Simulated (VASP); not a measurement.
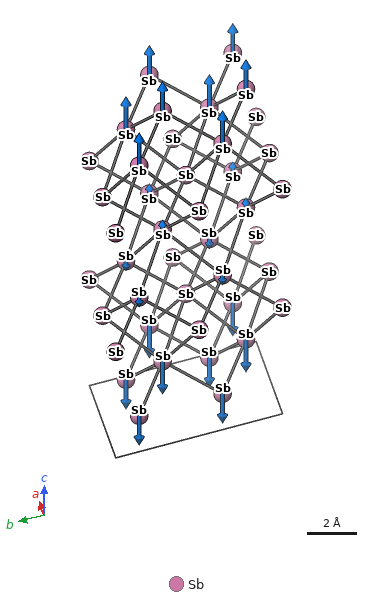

A relaxation of a slab of composition Sb. The starting structure is drawn; blue arrows show the displacements, 20 times their true length.

The picture is a ball-and-stick view of the 2 × 2 repeat of the cell, outlined in the plane, without the vacuum, seen from a free direction.

The run lets the atoms move in a fixed cell.

These are results of Kohn-Sham DFT of a periodic cell, PBE with D3(BJ), VASP PAW PBE potentials, recommended (VASP 6.6.1), not measurements.

Input
```
SYSTEM = Sb
PREC     = Accurate       ! precision mode
ENCUT    = 520            ! plane-wave cutoff, eV
EDIFF    = 1E-6           ! SCF threshold, eV
ISMEAR   = 1              ! smearing method
SIGMA    = 0.1            ! smearing width, eV
LREAL    = .False.        ! projectors in reciprocal space
LASPH    = .True.         ! aspherical terms in the spheres
NELM     = 80             ! most SCF steps
ALGO     = Normal         ! electronic algorithm
ISIF     = 2              ! what is computed and relaxed
LWAVE    = .False.        ! write WAVECAR
LCHARG   = .False.        ! write CHGCAR
LDIPOL   = .True.       
IDIPOL   = 3            
DIPOL    = 0.5 0.5 0.500
GGA      = PE             ! functional
IVDW     = 12             ! dispersion correction
IBRION   = 2              ! ionic algorithm
NSW      = 80             ! ionic steps
EDIFFG   = -0.02          ! ionic threshold
KPAR     = 2
```

Run as
```bash
cat potpaw_PBE.64/Sb/POTCAR > POTCAR
mpirun -np 2 vasp_std > vasp.out
```

Describe the change and its energy.

The largest moves relative to the structure's centre, 0.074 Å, are those of Sb atoms. The cell stays as it was. Among the contacts that change: Sb–Sb 3.275 → 3.323 Å, Sb–Sb 2.937 → 2.925 Å. Over 11 geometry steps the energy falls by 9.5 meV per cell of the calculation. Largest force component: 0.18 eV/Å at the start, 0.015 eV/Å at the end.

The PBE+D3(BJ) relaxation behind this (8 atoms in its input) took 4.4 min of wall time on 2 MPI ranks of AMD EPYC 9R45 (Zen 5). The host was shared, so the time is rough.
